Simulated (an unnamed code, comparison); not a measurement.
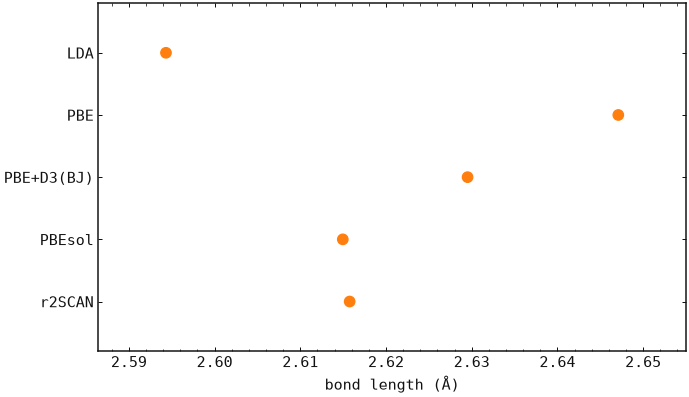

The plot gives the distance In(d)–Se1(n) (4 around In(d); 2.58 Å in the start structure) of AgIn₅Se₈ (tetragonal P-42m), space group P-42m (No. 111) by several levels of theory; the measured value is left out.

How it was computed, with the unnamed code: density functional and related methods for the ideal system with static nuclei, beside a published experiment.

```tsv
setting	value
measurement temperature	293 K
```

The measurement: single-crystal XRD; melt and slow-cooled single crystal.

Settings: LDA: 420 eV, k mesh 6×6×4, own relaxed cell; PBE: 420 eV, k mesh 6×6×4, own relaxed cell; PBE+D3(BJ): 420 eV, k mesh 6×6×4, own relaxed cell; PBEsol: 420 eV, k mesh 6×6×4, own relaxed cell; r2SCAN: 500 eV, k mesh 6×6×4, own relaxed cell.

**What does the experiment give, and which level comes nearest?**

The measured value is 2.600 ± 0.014 Å. Nearest: LDA. From nearest to farthest: LDA 2.594 (−0.2 %); PBEsol 2.615 (+0.6 %); r2SCAN 2.616 (+0.6 %); PBE+D3(BJ) 2.630 (+1.1 %); PBE 2.647 (+1.8 %) (values in Å). All levels that don't agree with it within its uncertainty lie above the measurement.

Keep in mind: about the measurement: U33 of Se2 was fixed to stabilize the structure refinement; about the measurement and the calculation: same bond: In2 is the single indium on site d, with four equal Se neighbours; the Se labels are swapped.

Wall times with 14 atoms in the input, where recorded: PBE single point, 6.4 s; PBE cell relaxation (2 runs), 22 to 53 s each; LDA cell relaxation, 70 s; PBEsol cell relaxation, 80 s; PBE+D3(BJ) cell relaxation, 85 s; r2SCAN cell relaxation, 2.1 min. They ran on 8 threads of Intel Xeon Platinum 8581C (Emerald Rapids). Each time covers all that its run computed. The hosts were shared with other jobs. The unnamed code was a development build.
